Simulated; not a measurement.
System: Si₃N₄, space group P6_3/m (No. 176).

The cell holds 14 atoms.

How it was computed, with an electronic-structure code: volume and cell lengths of one structure relaxed by several density functionals; plane waves with PAW datasets, Γ-centred k mesh. All runs: no spin polarisation.

- occupations: Gaussian
- smearing width: 0.02 eV

The space group named is that of the starting cell.

What does the calculation give for the volume by functional? The cases: PBE; PBEsol; PBE+D3(BJ).

PBE+D3(BJ) gives 10.455 Å³/atom, PBEsol 10.467 Å³/atom and PBE 10.632 Å³/atom.

```csv
functional,volume (Å³/atom),gap on the k mesh (eV)
PBE,10.632,4.273
PBEsol,10.467,4.204
PBE+D3(BJ),10.455,4.330
```

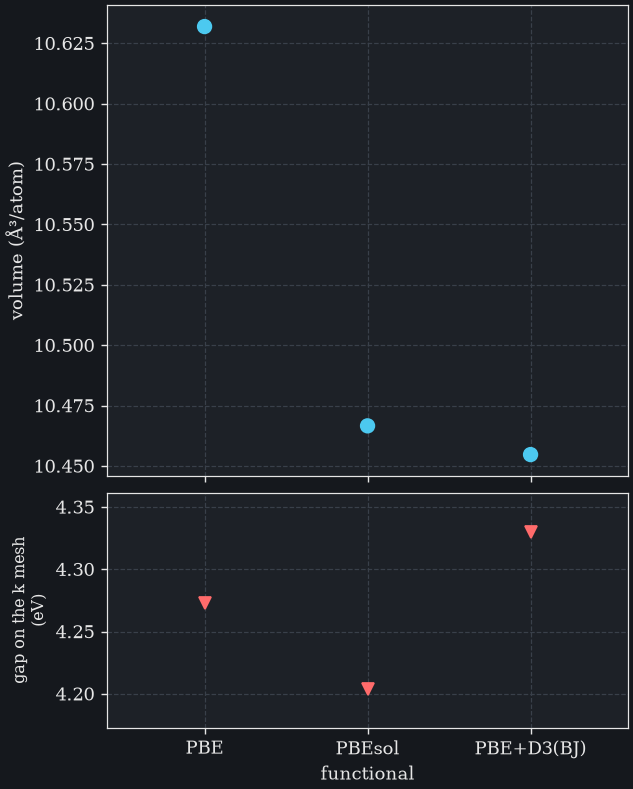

Limits of the calculation: structure snapped to symmetry.

Timing: 3 of the runs behind this (inputs of 14 atoms) took 40 to 70 s of wall time each, on 4 threads of Intel Xeon at 2.5 GHz (Skylake/Cascade Lake). The hosts were shared, and the program was a development build.
